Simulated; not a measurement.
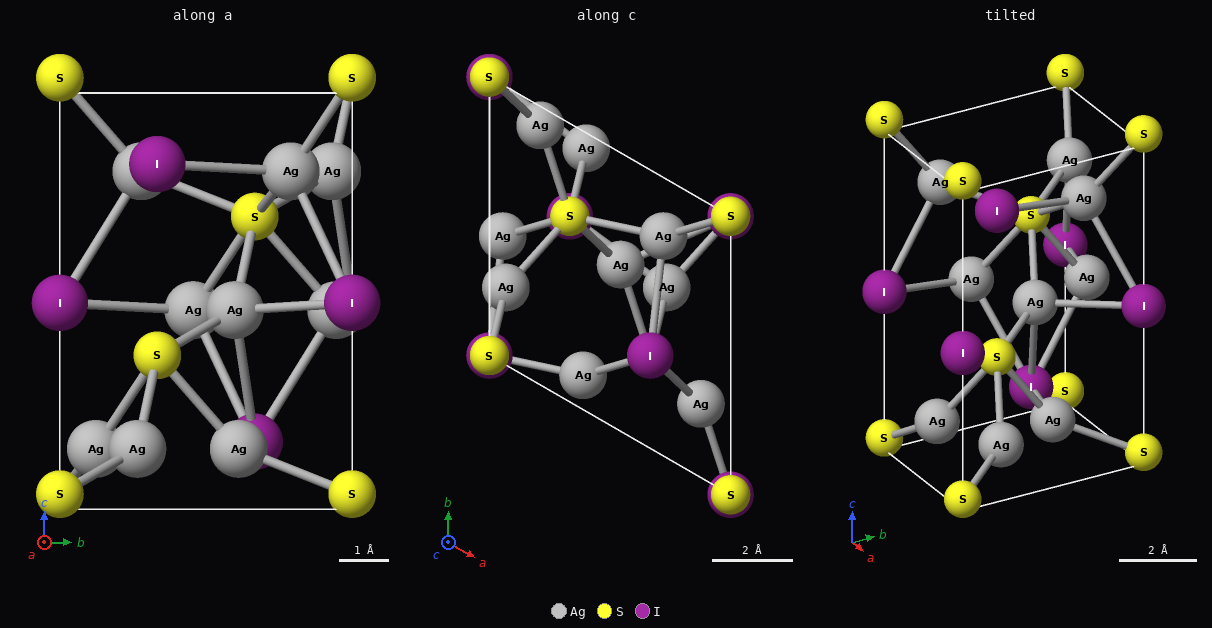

We look at a ball-and-stick model of the crystal along the a axis, along the c axis and slightly off an axis. Thin lines show the conventional unit cell, with boundary atoms drawn in all their periodic places.

Bonds shown: Ag–I up to 3.69 Å, Ag–S up to 3.24 Å (cut-off distances).

### Work out the formula from the picture.

Ag$_{3}$SI. The cell holds 9 Ag, 3 S, 3 I, counting shared atoms by their share.

### State the lattice type.

Rhombohedral (trigonal R) lattice; the crystal system is trigonal.

### Give the space group.

R3 (No. 146), with Ag on 9b, S on 3a and I on 3a.

### How many neighbours does S have, and of what kind?

Each S has six Ag at about 2.6 Å.

### How far does the bonding extend?

The bonds build a three-dimensional framework.

The model was built from a structure as deposited in the Crystallography Open Database. Earlier steps of the study may have refined or changed the cell and positions. It went into a calculation with the program.

Cost: the PBE single point behind this (10 atoms in its input) took 3.5 min of wall time on 2 threads of Arm Neoverse V2, with a peak memory of 2.1 GiB. The host was shared with other jobs. The program was a development build.
